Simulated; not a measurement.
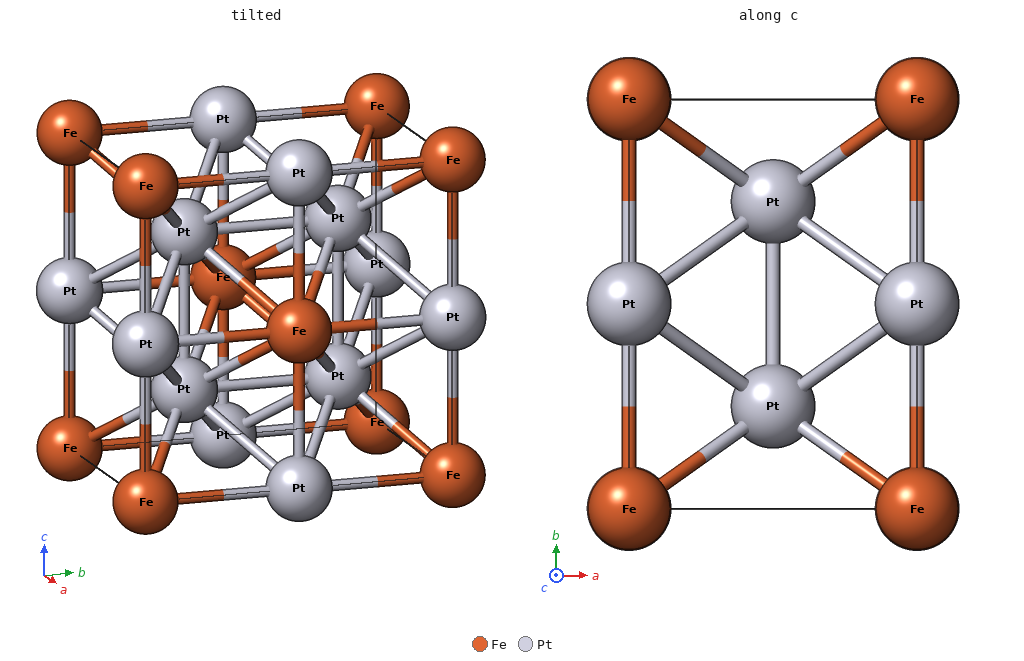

Structure drawing (ball-and-stick), viewed slightly off an axis and along the c axis. The edges of the unit cell are marked.

FePt₃, a = 3.892 Å, b = 5.532 Å, c = 5.532 Å, α = 90.00°, β = 90.00°, γ = 90.00°. Strictly the space group is P4/mmm (No. 123, within 0.01 Å). It is a distorted form of a primitive cubic structure, space group Pm-3m (No. 221) within 0.25 Å: Cu₃Au (L1₂) type. Origin of the cell: a structure as deposited in the Crystallography Open Database. Earlier steps of the study, as a rule a relaxation of our own, may have changed the cell and positions, so they can lie some per cent off the listed ones. A calculation with the program used it as input.

This one geometry was computed with an electronic-structure code (DFT, plane waves, PAW) at four levels of theory: PBE, PBEsol, r2SCAN and LDA.

Question: Which level gives the highest pressure at this volume, and what does that say about its equilibrium volume?

Answer: Highest: PBE (0.0 GPa), which points to the largest equilibrium volume. Lowest, with the smallest volume: LDA (-15.3 GPa). Levels within 0.5 GPa of each other can't be told apart.

Question: How does the band gap change with the level of theory?

Answer: All levels give a metal.

Question: Collect the results in a table.

Answer:
| level | cutoff (eV) | k-mesh of the run's cell | gap (eV) | pressure (GPa) | absolute moment (μB/atom) |
| --- | --- | --- | --- | --- | --- |
| PBE | 420 | 10×10×5 | metal | 0.0 | 0.90 |
| PBEsol | 420 | 10×10×5 | metal | -9.6 | 0.90 |
| r2SCAN | 500 | 10×10×5 | metal | -4.1 | 0.99 |
| LDA | 420 | 10×10×5 | metal | -15.3 | 0.87 |

Gaps are taken on the k-mesh, the band path or extra points of each run.

Timing: 4 timed runs behind this (inputs of 8 atoms) took 32 s to 5 min of wall time each, on 4 threads of Arm Neoverse V2. Of these: PBEsol single point, 32 s; LDA single point, 35 s; r2SCAN single point, 2.1 min. Launch command: `dft run input.yaml --threads 4 --pin off --max-ram 7168MiB --backend cpu --events-out ev --progress --plain --runs-dir out`. This isn't a like-for-like benchmark. The hosts were shared with other jobs. The program was a development build.
